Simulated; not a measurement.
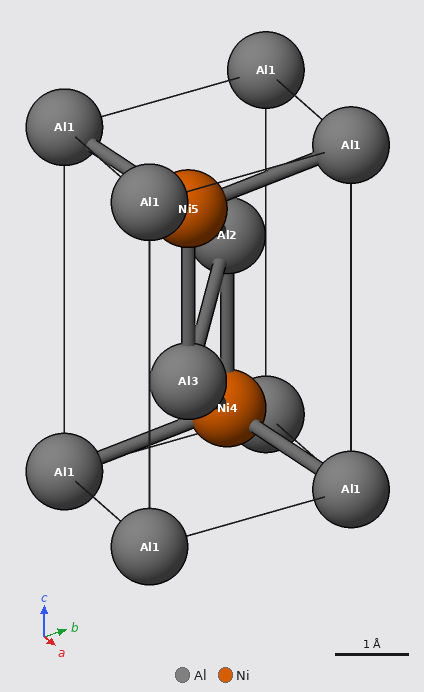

The starting point is crystalline Al₃Ni₂ (set up in P-3m1). Style: ball-and-stick. Shown: the cell of the calculation, slightly off an axis.

All numbers below come from DFT PBE, scalar-relativistic, plane waves, PAW. (plane-wave cutoff 420 eV; k-point mesh 12 × 12 × 8; occupations gaussian; smearing width 0.1 eV; no spin polarisation)

Now this is done to it. Biaxial strain in the a–b plane, +3.0 %, is applied. The c axis and the atoms are relaxed.

Input file:
```yaml
crystal:
  lattice:
    - [4.1640243622, 0.0, 0.0]
    - [-2.0820121811, 3.6061508797, 0.0]
    - [0.0, 0.0, 4.8170693311]
  atoms:
    - { symbol: Al, position: [0.0, 0.0, 0.0] }
    - { symbol: Al, position: [0.3333333333, 0.6666666667, 0.6472591198] }
    - { symbol: Al, position: [0.6666666667, 0.3333333333, 0.3527408802] }
    - { symbol: Ni, position: [0.3333333333, 0.6666666667, 0.1451498711] }
    - { symbol: Ni, position: [0.6666666667, 0.3333333333, 0.8548501289] }
basis:
  ecutwfc: 420
kpoints:
  mp_grid: { grid: [12, 12, 8] }
hamiltonian:
  xc: pbe
scf:
  occupations: { method: gaussian, width: 0.1 }
output:
  forces: true
  stress: true
  eigenvalues: true
relax:
  adjacent_minimum: "off"
  f_tol: 0.008
  max_steps: 40
  cell: { stress_tol: 0.015, fix: [a, b, gamma] }
```

Command:
```bash
dft run input.yaml --threads 1 --pin off --max-ram 2560MiB --backend cpu --events-out ev --progress --plain --runs-dir out
```

> What is the effect?

It costs 22.3 meV per atom. Pressure: 0.0 GPa before, −5.4 GPa after. The principal stresses (compression positive) are 0.0 GPa along c and −8.1 GPa across it. Both are metals. The volume changes by +5.0 %, with a = b 4.043 → 4.164 Å (+3.0 %), c 4.905 → 4.856 Å (−1.0 %). The largest moves relative to the cell, 0.010 Å, are those of Ni4 and Ni5. Ni4 goes along −c. Largest moves by element: Ni 0.010 Å, Al 0.003 Å. Some distances before and after: Al–Ni 2.543 → 2.609 Å, Al–Ni 2.444 → 2.416 to 2.504 Å, Al–Al 2.747 → 2.796 Å, Ni–Ni 2.742 → 2.784 Å. The space group stays P-3m1 (No. 164).

The changed structure in the same view:

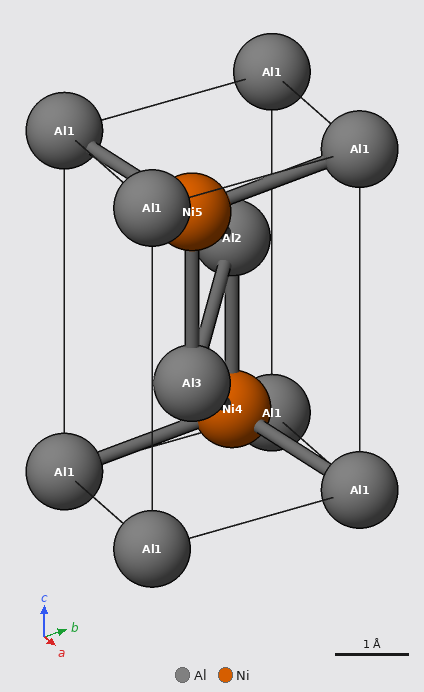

Wall times with 5 atoms in the input, where recorded: PBE single point, 6.4 s on one thread of Intel Xeon 6975P-C (Granite Rapids); PBE cell relaxation, 38 s on one thread of Intel Xeon Platinum 8488C (Sapphire Rapids). Each time covers all that its run computed. The hosts were shared with other jobs. The program was a development build.
